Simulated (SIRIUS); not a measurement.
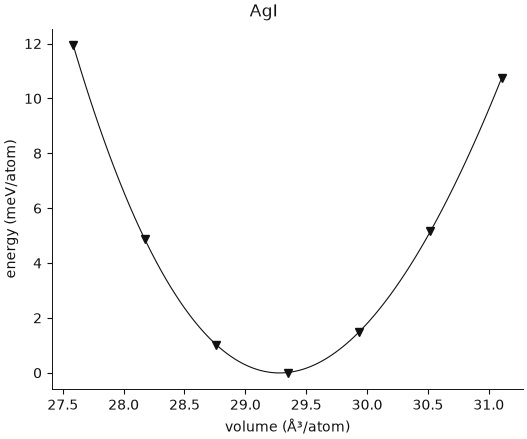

The picture above shows the energy against volume for AgI, space group Fm-3m (No. 225).

Starting cell:
```
CELL_PARAMETERS angstrom
0.00000 3.08450 3.08450
3.08450 0.00000 3.08450
3.08450 3.08450 0.00000
ATOMIC_POSITIONS crystal
I 0.50000 0.50000 0.50000
Ag 0.00000 0.00000 0.00000
```

Method: plane-wave DFT, no spin polarisation; energies at scaled volumes of the given cell, shape and fractions fixed, counted from the fit's minimum, third-order Birch-Murnaghan fit (SIRIUS 7.10.0). Level: PBE.

- k mesh: 8×8×8
- occupations: Fermi–Dirac
- smearing width: 0.05 eV
- potentials: dojo sr pbe 0.4.1 standard
- wave cutoff: 1127 eV
- density cutoff: 4507 eV

This calculation gives: equilibrium volume 29.28 Å³/atom and bulk modulus 34.4 GPa.

Now Ag is replaced by K on all its sites, which gives KI in the same structure. The second calculation uses wave cutoff 1029.815 eV and k mesh 7×7×7. How do these quantities change?

The equilibrium volume rises from 29.28 to 46.30 Å³/atom (+58 %) and the bulk modulus falls from 34.4 to 10.6 GPa (−69 %).

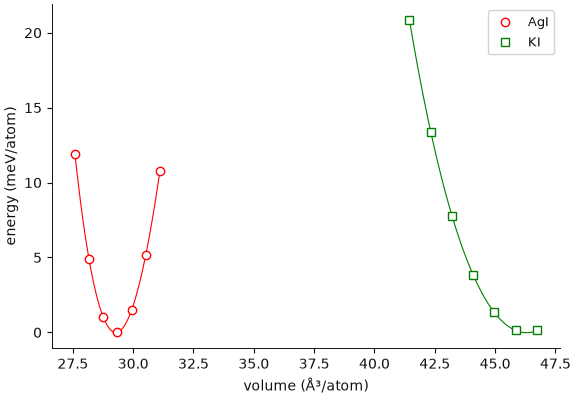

The two results together.

V0 and the bulk modulus come from third-order Birch–Murnaghan fits.

Timing: of two timed runs behind this (PBE equation of state; inputs of 2 atoms), the shorter took 9.2 min of wall time and the longer 12 min, on one thread of Arm Neoverse V1. The hosts were shared with other jobs, which can slow a run.
